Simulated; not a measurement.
# What a change does: single-point calculation on Au

System: Au (P-1, 2 atoms in the cell).
Method of the first run: DFT PBE, scalar-relativistic, plane waves, PAW, no spin polarisation.

The structure derives from a Materials Project entry. Text and figures count atoms from 1; the logs count them from 0 in places.

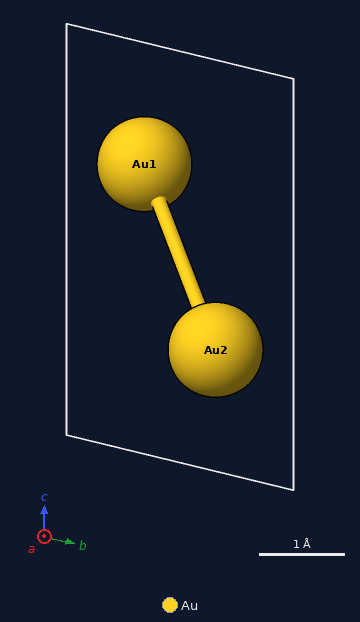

The structure as given in the input (ball-and-stick view of the cell of the calculation, along the a axis; atoms are numbered from 1 in the order of the input).

**Input file, the first run**
```yaml
crystal:
  lattice:
    - [2.6861454906, -0.0106988584, 0.0563097812]
    - [-0.0230768607, 2.7768544569, 0.0029840996]
    - [-0.9826320607, -1.1571927353, 4.7296698127]
  atoms:
    - { symbol: Au, position: [0.2852193885, 0.3434456252, 0.7046446962] }
    - { symbol: Au, position: [0.7147806115, 0.6565543748, 0.2953553038] }
basis:
  ecutwfc: 420
kpoints:
  mp_grid: { grid: [16, 16, 8] }
hamiltonian:
  xc: pbe
scf:
  occupations: { method: gaussian, width: 0.1 }
output:
  forces: true
  stress: true
  eigenvalues: true
```

Launched with:
```bash
dft run input.yaml --threads 1 --pin off --max-ram 1331MiB --backend cpu --events-out ev --progress --plain --runs-dir out
```

Hardware: 1 thread of an Arm (aarch64) CPU, shared host.

**Output, shortened to warnings, some set-up lines, iterations and results (the first run)**
```
Basis set: ecut = 420 eV, 703 PW (Γ), exchange–correlation on 36×40×72 points (8 copies of the dense FFT grid, shifted against one another)
Symmetry: 2 space group operations
k-points: 1028 of 2048
Initial density: superposition of atomic densities (neutral atoms: chi_scale 0, normalization atom), corrected by the library's trained network
[...]
SCF iter   1: F=—  HF=-26297.996845 eV  |F-HF|=—  |Δ(HF+E_count)|=         —  Δρ=3.05e-3  dr2=2.01e-3  ethr=1.77e-3  ⟨swp⟩=4.9  Hψ=89657  notcnv=0
SCF iter   2: F=—  HF=-26297.998130 eV  |F-HF|=—  |Δ(HF+E_count)|=   1.28e-3  Δρ=1.83e-3  dr2=8.31e-4  ethr=5.28e-6  ⟨swp⟩=2.0  Hψ=42979  notcnv=0
SCF iter   3: F=—  HF=-26297.998324 eV  |F-HF|=—  |Δ(HF+E_count)|=   1.94e-4  Δρ=2.49e-4  dr2=1.20e-5  ethr=2.19e-6  ⟨swp⟩=2.0  Hψ=34716  notcnv=0
SCF iter   4: F=—  HF=-26297.998307 eV  |F-HF|=—  |Δ(HF+E_count)|=   1.77e-5  Δρ=7.84e-5  dr2=3.07e-6  ethr=3.15e-8  ⟨swp⟩=2.0  Hψ=39277  notcnv=0
SCF iter   5: F=—  HF=-26297.998306 eV  |F-HF|=—  |Δ(HF+E_count)|=   1.92e-7  Δρ=2.41e-5  dr2=3.32e-7  ethr=8.08e-9  ⟨swp⟩=2.3  Hψ=34730  notcnv=0
SCF iter   6: F=-26297.998306 eV  HF=-26297.998306 eV  |F-HF|=4.74e-9  |Δ(HF+E_count)|=   1.12e-8  Δρ=8.35e-6  dr2=2.05e-8  ethr=2.63e-10  ⟨swp⟩=5.2  Hψ=89925  notcnv=0
SCF 1 converged in 6 iterations: F = -26297.998306 eV  dr2 = 2.05e-8
SCF converged after 6 iterations
Free energy (F): -26297.998306 eV
Harris-Foulkes:  -26297.998306 eV  (|F-HF|=4.74e-9)
Internal energy: -26297.995417 eV  (E = F + TS)
E sigma→0 (E₀):  -26297.996862 eV
Entropy (-TS):   -0.002890 eV (-1.445 meV/atom)
Fermi energy:    19.543073 eV
--- Per-component energies (eV) ---
  E_band       = -454.995552
  E_kinetic    = 1213.829644
  E_local      = -3865.888705  (includes V_loc(G=0)·N_el)
  E_nonlocal   = 148.087844
  E_hartree    = 1662.455221
  E_xc         = -457.525704
  E_vxc        = -552.523693  (∫ρ·V_xc dr)
  E_paw        = -19413.637499  (= ΣΔE_a)
  E_vpaw       = -723.415287  (= ΣTr[D̂ρ^β])
  E_aug_tail   = 0.002832  (compensation charges beyond the density's cutoff)
  E_ewald      = -5585.319049
  E_smearing   = -0.002890  (= −TS)
  E_closure    = -0.000000  (closes the sum)
  Σ components = -26297.998306   (vs F -26297.998306, Δ=0.00e0)
--- Forces (eV/Å), atoms counted from 1 ---
  atom   1  Au     0.37329931    -0.14282967     2.65763260
  atom   2  Au    -0.37329931     0.14282967    -2.65763260
  max |Σ_I F_I| component: 0.00e0 eV/Å
--- Stress (GPa, compression-positive) ---
       25.552993      -0.062559       4.575764
       -0.062559      18.318543      -1.272872
        4.575763      -1.272872      18.661041
  P = ⅓ Tr σ = 20.8442 GPa (208.442 kbar)
```

For the second run the input was changed thus:
```diff
-    - [2.6861454906, -0.0106988584, 0.0563097812]
-    - [-0.0230768607, 2.7768544569, 0.0029840996]
-    - [-0.9826320607, -1.1571927353, 4.7296698127]
+    - [2.9473665654, -0.0391634528, 0.0463429499]
+    - [-0.0527908734, 2.8843496724, -0.0024693887]
+    - [-1.0936521524, -1.2004190734, 5.1945336872]
-    - { symbol: Au, position: [0.2852193885, 0.3434456252, 0.7046446962] }
-    - { symbol: Au, position: [0.7147806115, 0.6565543748, 0.2953553038] }
+    - { symbol: Au, position: [0.3363335158, 0.3193673043, 0.7084077108] }
+    - { symbol: Au, position: [0.6636664842, 0.6806326957, 0.2915922892] }
```

How does the second run compare with the first run?

With the same functional and potentials, the second run lies 95.2 meV per atom lower. The pressure goes from 20.84 to −8.72 GPa. The largest force goes from 2.688 to 0.361 eV/Å. The volume per atom goes from 17.72 to 22.14 Å³. The number of SCF iterations is the same. The plane waves at Γ go from 703 to 855.

**Output, shortened to warnings, some set-up lines, iterations and results (the second run)**
```
Basis set: ecut = 420 eV, 855 PW (Γ), exchange–correlation on 40×40×80 points (8 copies of the dense FFT grid, shifted against one another)
Symmetry: 2 space group operations
k-points: 1028 of 2048
Initial density: superposition of atomic densities (neutral atoms: chi_scale 0, normalization atom), corrected by the library's trained network
[...]
SCF iter   1: F=—  HF=-26298.186925 eV  |F-HF|=—  |Δ(HF+E_count)|=         —  Δρ=2.21e-3  dr2=1.40e-3  ethr=1.77e-3  ⟨swp⟩=5.0  Hψ=89252  notcnv=0
SCF iter   2: F=—  HF=-26298.189096 eV  |F-HF|=—  |Δ(HF+E_count)|=   2.17e-3  Δρ=1.28e-3  dr2=1.48e-3  ethr=3.68e-6  ⟨swp⟩=2.1  Hψ=49375  notcnv=0
SCF iter   3: F=—  HF=-26298.188788 eV  |F-HF|=—  |Δ(HF+E_count)|=   3.08e-4  Δρ=5.04e-4  dr2=3.12e-4  ethr=3.68e-6  ⟨swp⟩=2.0  Hψ=34611  notcnv=0
SCF iter   4: F=—  HF=-26298.188713 eV  |F-HF|=—  |Δ(HF+E_count)|=   7.45e-5  Δρ=1.50e-4  dr2=1.43e-5  ethr=8.22e-7  ⟨swp⟩=2.0  Hψ=33802  notcnv=0
SCF iter   5: F=—  HF=-26298.188710 eV  |F-HF|=—  |Δ(HF+E_count)|=   3.72e-6  Δρ=3.04e-5  dr2=7.34e-7  ethr=3.75e-8  ⟨swp⟩=2.0  Hψ=34505  notcnv=0
SCF iter   6: F=-26298.188710 eV  HF=-26298.188710 eV  |F-HF|=9.65e-9  |Δ(HF+E_count)|=   1.33e-7  Δρ=5.94e-6  dr2=1.04e-8  ethr=2.63e-10  ⟨swp⟩=3.9  Hψ=102315  notcnv=0
SCF 1 converged in 6 iterations: F = -26298.188710 eV  dr2 = 1.04e-8
SCF converged after 6 iterations
Free energy (F): -26298.188710 eV
Harris-Foulkes:  -26298.188710 eV  (|F-HF|=9.65e-9)
Internal energy: -26298.185711 eV  (E = F + TS)
E sigma→0 (E₀):  -26298.187210 eV
Entropy (-TS):   -0.002998 eV (-1.499 meV/atom)
Fermi energy:    14.271650 eV
--- Per-component energies (eV) ---
  E_band       = -623.603734
  E_kinetic    = 1205.812818
  E_local      = -4469.310095  (includes V_loc(G=0)·N_el)
  E_nonlocal   = 149.217983
  E_hartree    = 1880.720968
  E_xc         = -453.204674
  E_vxc        = -546.506095  (∫ρ·V_xc dr)
  E_paw        = -19413.962219  (= ΣΔE_a)
  E_vpaw       = -724.265675  (= ΣTr[D̂ρ^β])
  E_aug_tail   = 0.002856  (compensation charges beyond the density's cutoff)
  E_ewald      = -5197.463349
  E_smearing   = -0.002998  (= −TS)
  E_closure    = -0.000000  (closes the sum)
  Σ components = -26298.188710   (vs F -26298.188710, Δ=0.00e0)
--- Forces (eV/Å), atoms counted from 1 ---
  atom   1  Au    -0.01384950     0.06417295     0.35516632
  atom   2  Au     0.01384950    -0.06417295    -0.35516632
  max |Σ_I F_I| component: 0.00e0 eV/Å
--- Stress (GPa, compression-positive) ---
       -9.316967       0.140196      -0.748807
        0.140196      -7.611473      -0.089126
       -0.748807      -0.089126      -9.219233
  P = ⅓ Tr σ = -8.7159 GPa (-87.159 kbar)
```

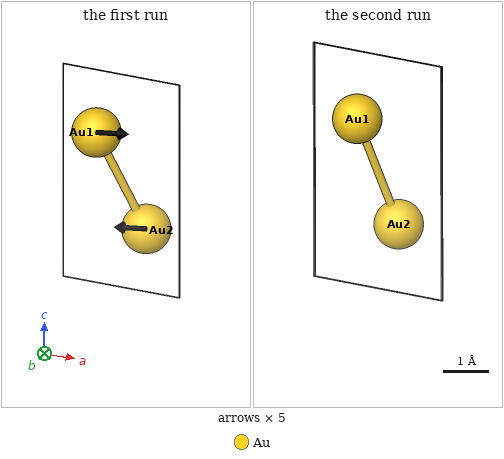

The two input geometries at one scale (ball-and-stick view of the cell of the calculation, along the b axis). The black arrows on the first give the shifts of the atoms relative to the cell, with their mean removed, magnified 5 times. The largest moves relative to the cell, 0.17 Å, are those of Au1 and Au2. (The mean shift of all atoms is removed.) Cell: a 2.687 → 2.948 Å (+9.7 %), b 2.777 → 2.885 Å (+3.9 %), c 4.967 → 5.442 Å (+9.6 %), α 103.3° → 102.6°, β 100.2° → 100.5°, γ 90.7° → 91.8°. Volume +25.0 %. Among the contacts that change: Au1–Au2 2.643 → 3.111 Å, Au1–Au1 2.687 → 2.948 Å.

**The two runs side by side**

```tsv
quantity	the first run	the second run
outcome	converged	converged
free energy per atom (eV)	−13148.9992	−13149.0944
energy per atom, smearing taken to zero (eV)	−13148.9984	−13149.0936
gap on the mesh (eV)	0.00	0.00
pressure (GPa)	20.84	−8.72
volume per atom (Å³)	17.72	22.14
largest force (eV/Å)	2.688	0.361
SCF iterations	6	6
irreducible k-points	1028	1028
plane waves at Γ	703	855
wall time (shared host)	36 s	45 s
```

For both runs: Spin–orbit coupling is left out, which matters for Au. For the first run: The cell is under a pressure of 21 GPa at this level, so it is not at its volume of zero pressure. For the second run: The cell is under a tension of 8.7 GPa at this level, so it is not at its volume of zero pressure.
